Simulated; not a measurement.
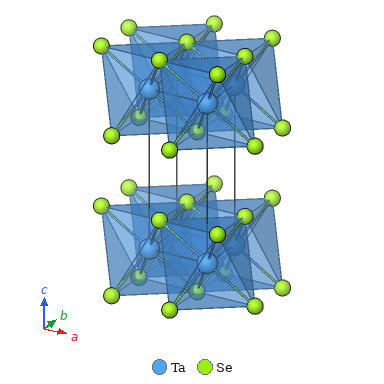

System: TaSe₂, space group P-3m1 (No. 164). The picture shows the conventional cell.

The given structure:
```xyz
3
Lattice="3.5098 0.0000 0.0000 -1.7549 3.0396 0.0000 0.0000 0.0000 6.5996" Properties=species:S:1:pos:R:3 pbc="T T T"
Ta    0.0000    0.0000    0.0000
Se    0.0000    2.0264    1.6275
Se    1.7549    1.0132    4.9721
```

How it was computed, with an electronic-structure code: plane-wave DFT, no spin polarisation; energies at scaled volumes of the given cell, shape and fractions fixed, counted from the fit's minimum, third-order Birch-Murnaghan fit. Level: PBE.

```csv
setting,value
k mesh,9×9×4
occupations,Fermi–Dirac
smearing width,0.05 eV
potentials,built-in PAW
wave cutoff,420 eV
density cutoff,1680 eV
```

Predict the energy and pressure against volume. The volume takes the values 22.06, 22.53, 23.00, 23.47, 23.94, 24.41, 24.88 Å³/atom.

A third-order Birch–Murnaghan fit gives V0 = 23.76 Å³/atom, B0 = 99 GPa and B′ = 4.2. The energy is 42.78 meV/atom at volume 22.06 Å³/atom and 14.91 meV/atom at 24.88 Å³/atom; the lowest computed point is at volume 23.94 Å³/atom (0.40 meV/atom). The pressure falls from 8.59 GPa at volume 22.06 Å³/atom to −4.12 GPa at 24.88 Å³/atom, and changes sign near 23.77 Å³/atom.

| volume (Å³/atom) | energy (meV/atom) | pressure (GPa) |
| --- | --- | --- |
| 22.06 | 42.78 | 8.59 |
| 22.53 | 21.64 | 5.89 |
| 23.00 | 8.00 | 3.46 |
| 23.47 | 1.14 | 1.26 |
| 23.94 | 0.40 | −0.72 |
| 24.41 | 5.17 | −2.51 |
| 24.88 | 14.91 | −4.12 |

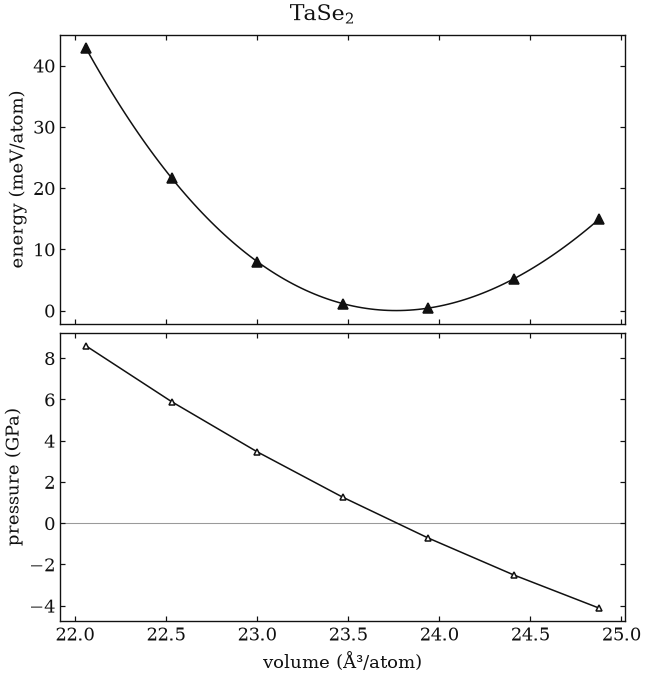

Note: the atomic fractions, and in a volume scan the shape, are frozen while scaling, which makes layered, chain and framework solids too stiff.

A run of the PBE equation of state behind this (3 atoms in its input) took 29 s (wall time) on one thread of Intel Xeon at 2.3 GHz. The host was shared with other jobs. The program was a development build.
